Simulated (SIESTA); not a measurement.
## Energy of Al along an even scaling of the cell

System: Al (Fm-3m, 1 atom in the cell).
Method: Kohn-Sham DFT of a periodic cell, LDA, PseudoDojo 0.4 standard, converted to PSML, no spin polarisation (SIESTA 5.4.2).

The 7 runs differ only in the geometry, by an even scaling of the cell at fixed fractional positions. The structure derives from an entry of the Crystallography Open Database.

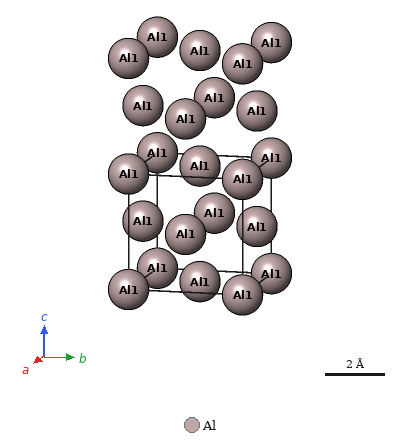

Figure 1. The structure of run 4 (spheres-only view of the cell 4 times as large as that of the calculation, set on its symmetry axes, repeated 1 × 1 × 2, seen slightly off an axis; atoms are numbered from 1 in the order of the input). An atom can appear more than once, as a periodic image.

### Input of run 4
```
SystemName                      Aluminum
SystemLabel                     Al
NumberOfSpecies                 1
NumberOfAtoms                   1
%block ChemicalSpeciesLabel
  1  13 Al
%endblock ChemicalSpeciesLabel

LatticeConstant                 1.0 Ang
%block LatticeVectors
     0.0000000000     2.0248050000     2.0248050000
     2.0248050000     0.0000000000     2.0248050000
     2.0248050000     2.0248050000     0.0000000000
%endblock LatticeVectors
AtomicCoordinatesFormat         Fractional
%block AtomicCoordinatesAndAtomicSpecies
     0.0000000000     0.0000000000     0.0000000000  1  Al
%endblock AtomicCoordinatesAndAtomicSpecies

%block kgrid.MonkhorstPack
   11   0   0  0.0
    0  11   0  0.0
    0   0  11  0.0
%endblock kgrid.MonkhorstPack
XC.Functional                   LDA
XC.Authors                      PW92
PAO.BasisSize                   DZP
PAO.EnergyShift                 0.003 Ry
Mesh.Cutoff                     500 Ry
OccupationFunction              FD
ElectronicTemperature           0.05 eV
MaxSCFIterations                120
SCF.MustConverge                false
SCF.Mixer.Method                Pulay
SCF.Mixer.Weight                0.25
SCF.Mixer.History               8
SCF.DM.Tolerance                5.0e-05
SCF.H.Tolerance                 1.0e-03 eV
WriteForces                     true
Charge.Mulliken                 end
```

Command:
```bash
siesta Al.fdf > Al.out 2>&1
```

Lattice vectors (Å) and fractional positions of run 4:
```
   0.000000    2.024805    2.024805
   2.024805    0.000000    2.024805
   2.024805    2.024805    0.000000
Al  0.000000  0.000000  0.000000
```

Run 5 differs from it as follows:
```diff
-     0.0000000000     2.0248050000     2.0248050000
-     2.0248050000     0.0000000000     2.0248050000
-     2.0248050000     2.0248050000     0.0000000000
+     0.0000000000     2.0382146954     2.0382146954
+     2.0382146954     0.0000000000     2.0382146954
+     2.0382146954     2.0382146954     0.0000000000
```

### Results, with one run withheld

```csv
run,volume per atom (Å³),"free energy per atom, from the lowest run given (meV)",pressure (GPa)
1,15.607,0.89,1.43
2,15.939,0.00,−0.50
3,16.271,2.87,−2.20
4,16.603,9.05,−3.70
5,16.935,?,?
6,17.267,29.84,−6.19
7,17.599,43.75,−7.20
```

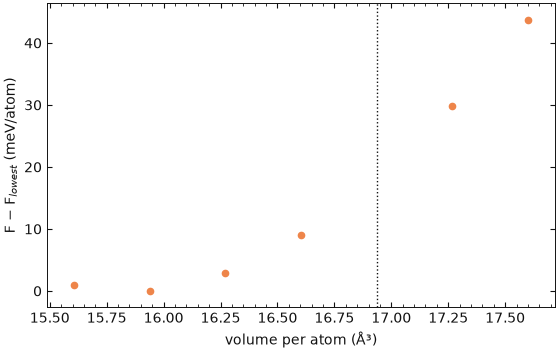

Figure 2. Free energy per atom of the runs given; the dotted line marks run 5.

What should run 5 give?

A cubic polynomial in V^(−2/3) (the Birch–Murnaghan form), fitted to the 6 runs given, misses them by at most 0.01 meV per atom. With x = V^(−2/3) − 0.15415 Å⁻², it reads F = 7.282 − 3387.9 x + 3.798e+05 x² + 1.3904e+06 x³ (meV per atom). At run 5 it gives 18.16 meV per atom, and the run itself gives 18.15. The slope of the fit gives a pressure −dF/dV of −5.04 GPa there, and the run prints −5.03 GPa. The fit has its minimum at 15.846 Å³ per atom, where V d²F/dV² gives 89.9 GPa: the bulk modulus at this level, since symmetry fixes the shape and the positions.

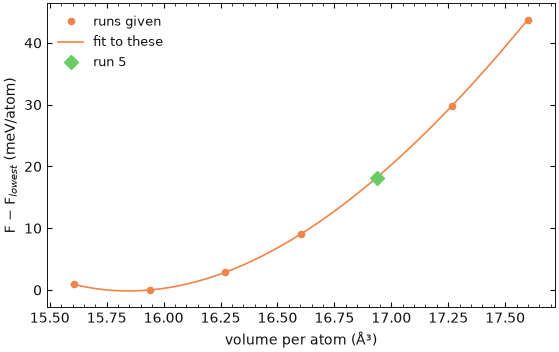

Figure 3. The fit and the withheld run.

### Some lines of the output (run 5)
```
[...]
outcell: Cell volume (Ang**3)        :     16.9348
stepf: Fermi-Dirac step function
siesta: Etot    =       -64.225822
siesta: FreeEng =       -64.229861
        iscf     Eharris(eV)        E_KS(eV)     FreeEng(eV)     dDmax    Ef(eV) dHmax(eV)
siesta: E_KS(eV) =              -64.2272
siesta: E_KS - E_eggbox =       -64.2272
siesta: Etot    =       -64.227237
siesta: FreeEng =       -64.231290
siesta:         Fermi =      -5.895912
siesta: Cell volume =         16.934789 Ang**3
    Orbital volume contribution        =           1.830624 eV
```

Notes: Points of doubt noted for this run: mulliken charges mean little with such far-reaching orbitals. With a small basis of atomic orbitals these values can differ much from converged plane-wave results.

Run times: 7 timed runs behind this (LDA single point) took 28 to 35 s of wall time each (median 31 s), on one thread of Arm Neoverse V1. The hosts were shared, so the times are rough.
